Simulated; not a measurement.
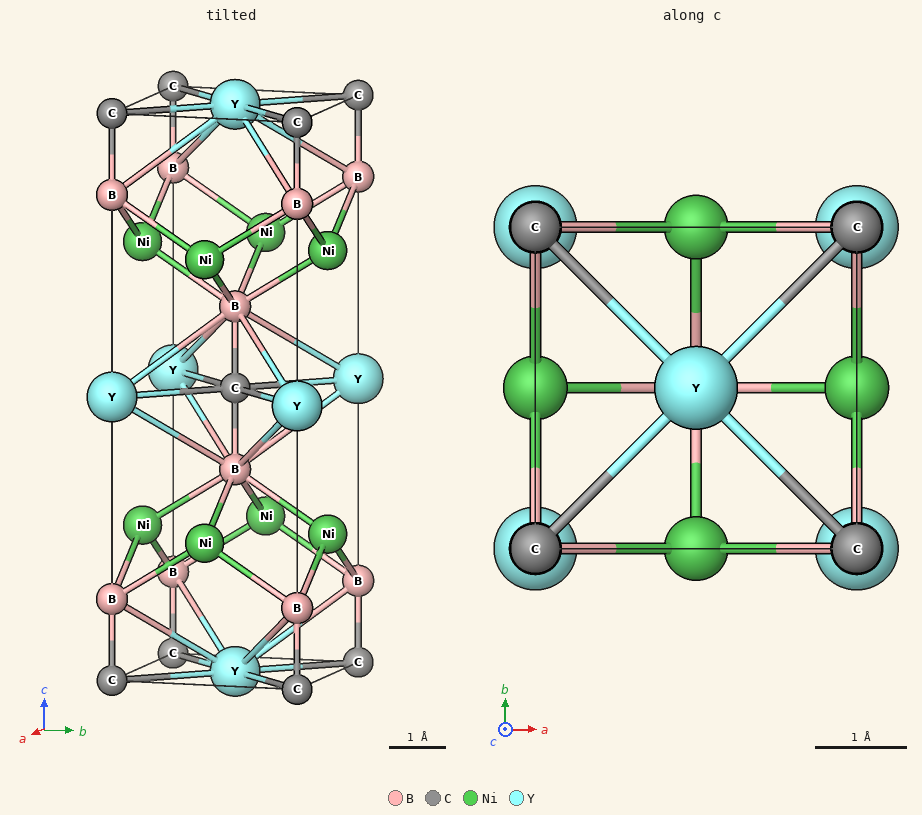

Ball-and-stick drawing of the structure, looking slightly off an axis and along the c axis. One conventional unit cell is framed, with atoms on its boundary repeated.

YNi2B2C, space group I4/mmm (No. 139), a = 3.542 Å, b = 3.542 Å, c = 10.417 Å, α = 90.00°, β = 90.00°, γ = 90.00°. Origin of the cell: a structure listed in the Materials Project. Earlier steps of the study, as a rule a relaxation of our own, may have changed the cell and positions, so they can lie some per cent off the listed ones. The program was used for an electronic-structure calculation on it.

This one geometry was computed with an electronic-structure code (DFT, plane waves, PAW) at four levels of theory: r2SCAN, PBEsol, LDA and PBE with spin-orbit coupling.

> Which level gives the highest pressure at this volume, and what does that say about its equilibrium volume?

Highest: PBE with spin-orbit coupling (0.0 GPa), which points to the largest equilibrium volume. Lowest, with the smallest volume: LDA (-10.9 GPa). Levels within 0.5 GPa of each other can't be told apart.

> How does the band gap change with the level of theory?

All levels give a metal.

> Collect the results in a table.

| level | cutoff (eV) | k-mesh of the run's cell | gap (eV) | pressure (GPa) | absolute moment (μB/atom) |
| --- | --- | --- | --- | --- | --- |
| r2SCAN | 500 | 12×12×12 | metal | -2.7 | 0.01 |
| PBEsol | 420 | 12×12×12 | metal | -5.7 | 0.00 |
| LDA | 420 | 12×12×12 | metal | -10.9 | 0.00 |
| PBE with spin-orbit coupling | 420 | 12×12×12 | metal | 0.0 | 0.00 |

Gaps are taken on the k-mesh, the band path or extra points of each run.

Wall times with 6 atoms in the input: LDA single point, 8.9 s; PBEsol single point, 9.8 s; PBE single point with spin-orbit coupling, 92 s; r2SCAN single point, 2.5 min. They ran on 4 threads of Intel Xeon Platinum 8488C (Sapphire Rapids). Launch command: `dft run input.yaml --threads 4 --pin off --max-ram 7168MiB --backend cpu --events-out ev --progress --plain --runs-dir out`. Each time covers all that its run computed. The hosts were shared, so the times are rough. The program was a development build.
